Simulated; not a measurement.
Field-gradient calculation of C

- system: C (Fd-3m, 2 atoms in the cell)
- method: DFT, LDA, PAW with the program's default frozen-core files, scalar-relativistic, no spin polarisation

The structure derives from an entry of the Crystallography Open Database. Its volume is 1.04 times that of the source entry. It belongs to a series of runs on one base structure; here: volume scaled by 1.04, PAW files. Figures and captions count atoms from 1; the log counts them from 0 in places.

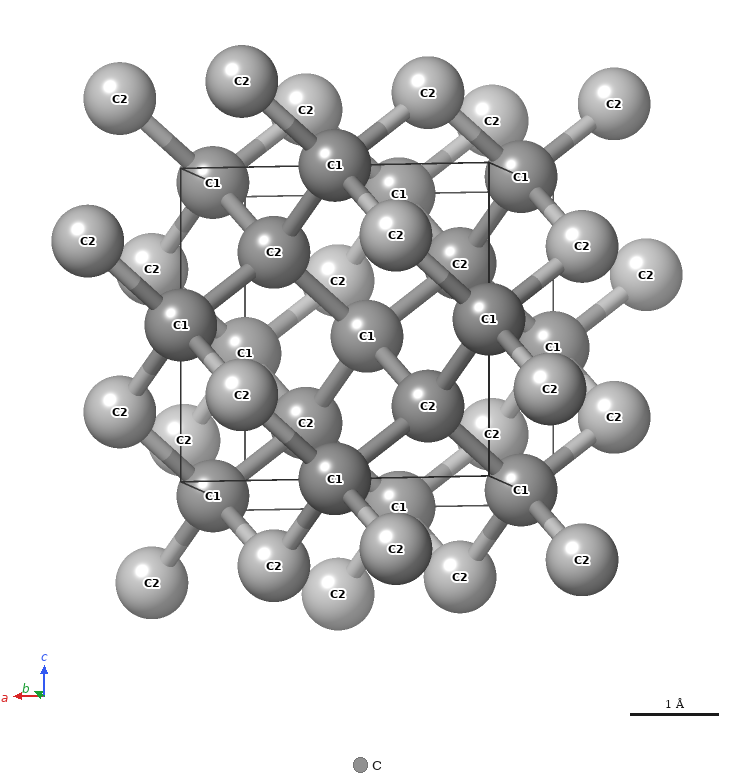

**Figure 1.** The structure as given in the input (ball-and-stick view of the cell 4 times as large as that of the calculation, set on its symmetry axes, seen at an oblique angle; neighbours outside the cell are drawn fainter; atoms are numbered from 1 in the order of the input).

### Key numbers

```csv
quantity,value
outcome,converged
space group (tolerance 0.01 Å),Fd-3m (227)
electrons treated,8
free energy,−485.9120 eV
Fermi energy,14.359 eV
gap on the k-point mesh,4.02 eV
pressure,−28.35 GPa
field gradient V_zz (10²¹ V/m²),zero at all sites
largest force (length of the vector),under 0.001 eV/Å
hardware,"1 thread of Arm Neoverse V1, 24 GiB of memory available, shared host"
wall time,1.9 s
peak memory,0.28 GiB
```

The cell is under a tension of 28 GPa at this level, so it is not at its volume of zero pressure.

### Input file
```yaml
crystal:
  lattice:
    - [0.0, 1.8068684808, 1.8068684808]
    - [1.8068684808, 0.0, 1.8068684808]
    - [1.8068684808, 1.8068684808, 0.0]
  atoms:
    - { symbol: C, position: [0.5, 0.5, 0.5] }
    - { symbol: C, position: [0.75, 0.75, 0.75] }
kpoints:
  mp_grid: { grid: [16, 16, 16] }
scf:
  occupations: { method: fermi_dirac, width: 0.03 }
hamiltonian:
  xc: lda
  pseudopotentials: { kind: paw }
output:
  forces: true
  stress: true
  eigenvalues: true
  efg: { contact_densities: true }
  write_density: true
  write_potential: true
  elf: true
  volumetric_format: npy
```

Run as:
```bash
dft run input.yaml --threads 1 --pin off --max-ram 3072MiB --backend cpu --events-out ev --progress --plain --runs-dir out
```

### The program's output
```
Engine: dft, aarch64-unknown-linux-gnu
Pseudopotentials: kind: paw
Pseudopotential: C, paw, valence charge 4, recommended cutoff 420 eV (normal), C.paw
Functional definition: SPW92
  exchange = slater_x
  correlation = pw_c
Crystal: 2 atoms, lattice volume = 11.798 Å³
Basis set: ecut = 420 eV, 259 PW (Γ)
Bands: 8, of which v1, the nominal top of the filled ones, is band 4 counted from 1 (3 counted from 0)
Symmetry: 48 space group operations
Space group: Fd-3m (ITA 227), of the structure as read, at distance tolerance 2.3e-5 Å
k-points: 145 of 4096
Non-local potential: C, projectors of the file, l = 0: 2, l = 1: 2, l = 2: 1
PAW form: soft (Blöchl's): semilocal exchange-correlation on the pseudo side does not see the compensation charge
PAW frozen core: C, regenerated for the run's functional, and the local potential with it (the file was generated under x = pbe(κ = 0.804, μ = 0.2195149727645171), c = pbe(β = 0.06672455060314922))
PAW one-centre angular grid: C, 110 points (default); XC on 64 Gauss nodes
Initial density: superposition of atomic densities (neutral atoms: chi_scale 0, normalization atom), corrected by the library's trained network
Initial wavefunctions: pseudopotential atomic-orbital guess
Functional: x = slater, c = lda
SCF iter   1: F=—  HF=-485.912565 eV  |F-HF|=—  |Δ(HF+E_count)|=         —  Δρ=6.74e-3  dr2=1.76e-3  ethr=1.77e-3  ⟨swp⟩=4.8  Hψ=7444  notcnv=0
preconditioner: auto → none  [insulator: Δε(μ)=4.018 eV  Ē_g=18.910 eV  σ=0.030 eV  W_gap=1.00  n_scr=0 (ndim 8)  ℏωp=30.6 eV  f_vac=0.000  D(μ)=0.00/eV (n_scr^D=0)  ε∞_Penn≈3.6]
SCF iter   2: F=—  HF=-485.912093 eV  |F-HF|=—  |Δ(HF+E_count)|=   4.72e-4  Δρ=3.15e-3  dr2=3.89e-4  ethr=2.20e-5  ⟨swp⟩=1.0  Hψ=2338  notcnv=0
SCF iter   3: F=—  HF=-485.911983 eV  |F-HF|=—  |Δ(HF+E_count)|=   1.11e-4  Δρ=1.16e-4  dr2=1.52e-6  ethr=4.86e-6  ⟨swp⟩=1.0  Hψ=1160  notcnv=0
SCF iter   4: F=—  HF=-485.911982 eV  |F-HF|=—  |Δ(HF+E_count)|=   5.93e-7  Δρ=3.67e-5  dr2=1.03e-7  ethr=1.90e-8  ⟨swp⟩=2.0  Hψ=1739  notcnv=0
iter 5 did not close the SCF: its close was put off for the readings that it lacked (scf_convergence_deferred on its scf_iter line)
SCF iter   5: F=-485.911982 eV  HF=-485.911982 eV  |F-HF|=2.27e-9  |Δ(HF+E_count)|=   4.29e-8  Δρ=8.59e-6  dr2=4.46e-9  ethr=1.29e-9  ⟨swp⟩=2.0  Hψ=1744  notcnv=0
SCF iter   6: F=-485.911982 eV  HF=-485.911982 eV  |F-HF|=3.41e-13  |Δ(HF+E_count)|=   1.72e-9  Δρ=2.03e-7  dr2=1.31e-12  ethr=5.58e-11  ⟨swp⟩=4.0  Hψ=5198  notcnv=0
SCF 1 converged in 6 iterations: F = -485.911982 eV  dr2 = 1.31e-12
  greatest PAW one-centre occupation: 0.629 electrons in one spin orbital (limit 2), on the C atom at site 1 (counted from 0), in its partial waves of l = 0
```

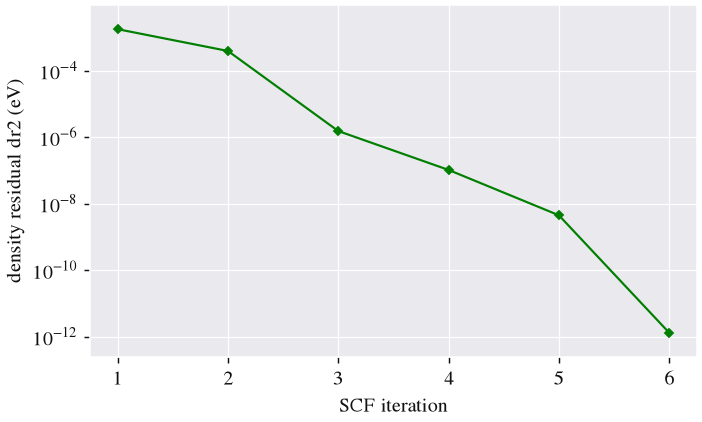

**Figure 2.** Convergence of the self-consistent field: density residual dr2 against the SCF iteration. The residual falls at every step.

```
SCF converged after 6 iterations
Free energy (F): -485.911982 eV
Harris-Foulkes:  -485.911982 eV  (|F-HF|=3.41e-13)
Internal energy: -485.911982 eV  (E = F + TS)
E sigma→0 (E₀):  -485.911982 eV
Fermi energy:    14.358818 eV
--- Per-component energies (eV) ---
  E_band       = 29.554767
  E_kinetic    = 181.762398
  E_local      = -127.150249  (includes V_loc(G=0)·N_el)
  E_nonlocal   = 54.883201
  E_hartree    = 27.097715
  E_xc         = -95.954489
  E_vxc        = -119.399581  (∫ρ·V_xc dr)
  E_paw        = -183.240150  (= ΣΔE_a)
  E_vpaw       = -14.736458  (= ΣTr[D̂ρ^β])
  E_aug_tail   = 0.000023  (compensation charges beyond the density's cutoff)
  E_ewald      = -343.436096
  E_core_change = 0.125665  (= ΣΔE_core)
  E_smearing   = -0.000000  (= −TS)
  E_closure    = 0.000000  (closes the sum)
  Σ components = -485.911982   (vs F -485.911982, Δ=0.00e0)
--- Forces (eV/Å), atoms counted from 1 ---
  atom   1  C     -0.00000000    -0.00000000    -0.00000000
  atom   2  C     -0.00000000     0.00000000     0.00000000
  max |Σ_I F_I| component: 5.55e-17 eV/Å
--- Stress (GPa, compression-positive) ---
      -28.348639      -0.000000      -0.000000
        0.000000     -28.348639       0.000000
       -0.000000       0.000000     -28.348639
  P = ⅓ Tr σ = -28.3486 GPa (-283.486 kbar)
--- PAW observables at the nuclei: V_zz in 10²¹ V/m², potentials from the cell's mean, atoms counted from 1 ---
  atom   1  C  V_zz =    +0.000000   η = 0.0000   by run symmetry: forbidden
            electrostatic potential = -418.360294 V   contact ρ = 849.769636 e/Å³
  atom   2  C  V_zz =    -0.000000   η = 0.0000   by run symmetry: forbidden
            electrostatic potential = -418.360294 V   contact ρ = 849.769636 e/Å³
--- Band table (eV; the first three rows and the last of 145) ---
  k-point 0: bands = ["-8.4432", "12.3621", "12.3621", "12.3621", "17.7967", "17.7967", "17.7967", "24.9848"]
  k-point 1: bands = ["-8.3380", "11.6631", "12.1826", "12.1826", "18.0323", "18.0323", "18.2137", "25.0763"]
  k-point 2: bands = ["-8.0230", "10.0462", "11.7404", "11.7404", "18.6160", "18.6160", "19.0064", "25.3481"]
  k-point 144: bands = ["0.7898", "0.7898", "4.3348", "4.3348", "22.6321", "22.6321", "24.1779", "24.1779"]
```

### File rho_z.tsv
```
# z_ang	rho[e/angstrom^3]
# format = dft-planar-average/11
# lattice	0.000000000	1.806868481	1.806868481
# lattice	1.806868481	0.000000000	1.806868481
# lattice	1.806868481	1.806868481	0.000000000
# sites	2
# site	6	1.806868481	1.806868481	1.806868481
# site	6	2.710302721	2.710302721	2.710302721
0.000000	4.471612e-1
0.141961	3.969777e-1
0.283922	3.746577e-1
0.425883	3.821539e-1
0.567844	4.188018e-1
0.709805	4.814927e-1
0.851766	5.657859e-1
0.993727	6.681552e-1
1.135688	7.854501e-1
1.277649	9.069510e-1
1.419610	1.007971e0
1.561571	1.058491e0
1.703532	1.041120e0
1.845493	9.619813e-1
1.987454	8.469059e-1
2.129415	7.253023e-1
2.271376	6.148577e-1
2.413337	5.212068e-1
```

### File v_z.tsv
```
# z_ang	v_es[eV]	v_tot[eV]
# format = dft-planar-average/11
# xc	lda
# density_cutoff_ev	1680
# datasets	C=:simpson_from_first_knot:soft:shift=-535554
# lattice	0.000000000	1.806868481	1.806868481
# lattice	1.806868481	0.000000000	1.806868481
# lattice	1.806868481	1.806868481	0.000000000
# sites	2
# site	6	1.806868481	1.806868481	1.806868481
# site	6	2.710302721	2.710302721	2.710302721
0.000000	8.761156e0	-2.921867e0
0.141961	1.076311e1	-4.630442e-1
0.283922	1.154534e1	5.331726e-1
0.425883	1.129758e1	2.127104e-1
0.567844	9.911689e0	-1.516919e0
0.709805	7.371843e0	-4.608199e0
0.851766	4.175830e0	-8.494331e0
0.993727	8.966366e-1	-1.254639e1
1.135688	-2.117192e0	-1.634378e1
1.277649	-4.723725e0	-1.963668e1
1.419610	-6.572282e0	-2.196709e1
1.561571	-7.383317e0	-2.299268e1
1.703532	-7.113056e0	-2.265049e1
1.845493	-5.767571e0	-2.095221e1
1.987454	-3.488224e0	-1.807755e1
2.129415	-6.506573e-1	-1.449021e1
2.271376	2.515700e0	-1.053419e1
2.413337	5.818529e0	-6.492866e0
```

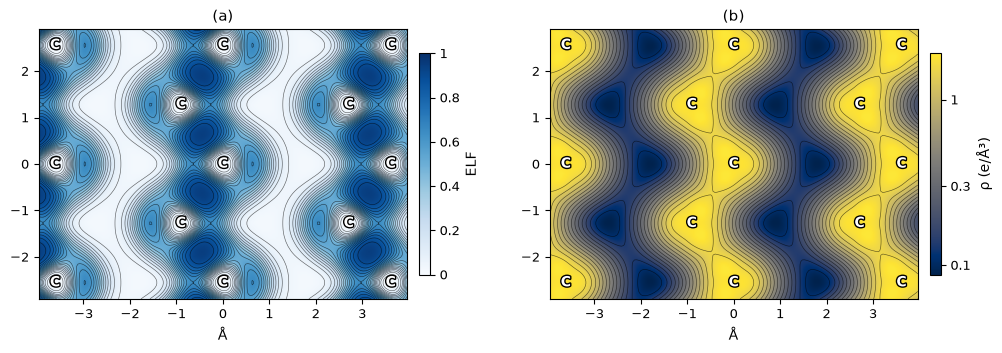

**Figure 3.** (a) ELF; (b) valence charge density (pseudo) on the (011) plane of the conventional cell. Atoms in the plane: C. C–C (1.56 Å): ρ at the midpoint is about 1.5 e/Å³; the ELF peaks at about 0.95 between the atoms, which marks a shared electron pair. Away from the nuclei the density in this plane falls to 0.09 e/Å³ at its lowest. In a PAW calculation such maps are meaningful between the atoms, not at the nuclei.

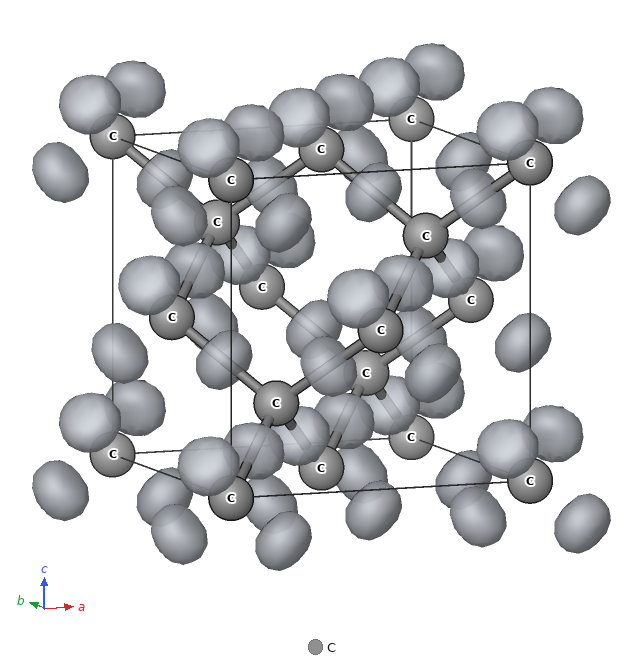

**Figure 4.** Isosurface of the electron localisation function at 0.85 (grey), seen slightly off an axis. Only the valence region is drawn (cores and ρ < 0.01 e/Å³ removed). Sticks mark near contacts. The outline is the cell set on symmetry axes. Values along some short contacts: C–C (1.56 Å): the ELF peaks at about 0.95 between the atoms, which marks a covalent bond.
